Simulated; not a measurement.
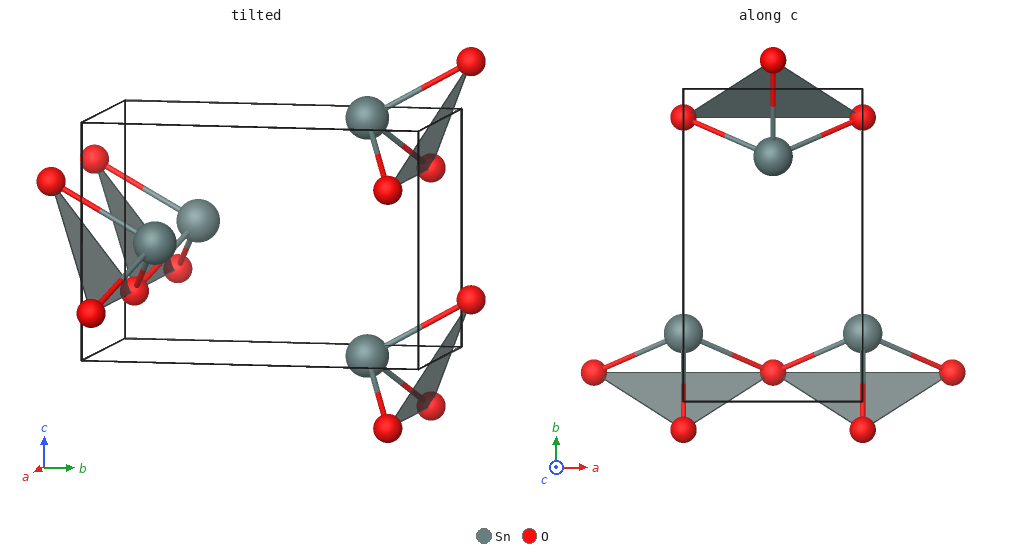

This polyhedral model is shown slightly off an axis and along the c axis. Atoms at the boundary of the conventional unit cell (the box) are drawn once for each face, edge or corner they touch. Some atoms of the next cells are drawn as well.

SnO, space group Pmn2_1 (No. 31), a = 3.426 Å, b = 5.972 Å, c = 4.150 Å, α = 90.00°, β = 90.00°, γ = 90.00°. It goes back to a structure listed in the Materials Project. The cell was then strained or its atoms displaced on purpose. The program was used for an electronic-structure calculation on it.

This one geometry was computed with an electronic-structure code (DFT, plane waves, PAW) at three levels of theory: PBE, r2SCAN and HSE06.

Question: Which level gives the highest pressure at this volume, and what does that say about its equilibrium volume?

Answer: Highest: PBE (2.2 GPa), which points to the largest equilibrium volume. Lowest, with the smallest volume: r2SCAN (-1.1 GPa) and HSE06 (-1.2 GPa). Levels within 0.5 GPa of each other can't be told apart.

Question: How does the band gap change with the level of theory?

Answer: PBE: a gap of 1.65 eV, indirect; r2SCAN: a gap of 1.97 eV, indirect; HSE06: a gap of 2.38 eV, indirect.

Question: Collect the results in a table.

Answer:
| level | cutoff (eV) | k-mesh of the run's cell | gap (eV) | pressure (GPa) |
| --- | --- | --- | --- | --- |
| PBE | 420 | 8×4×6 | 1.65 | 2.2 |
| r2SCAN | 500 | 8×4×6 | 1.97 | -1.1 |
| HSE06 | 420 | 6×4×4 | 2.38 | -1.2 |

Gaps are taken on the k-mesh, the band path or extra points of each run.

Wall times with 4 atoms in the input: PBE single point, 3.9 s; r2SCAN single point, 8 s; HSE06 single point, 1.7 min. They ran on 4 threads of Intel Xeon Platinum 8375C (Ice Lake). Launch command: `dft run input.yaml --threads 4 --pin off --max-ram 4608MiB --backend cpu --events-out ev --progress --plain --runs-dir out`. This isn't a like-for-like benchmark. The hosts were shared with other jobs. The program was a development build.
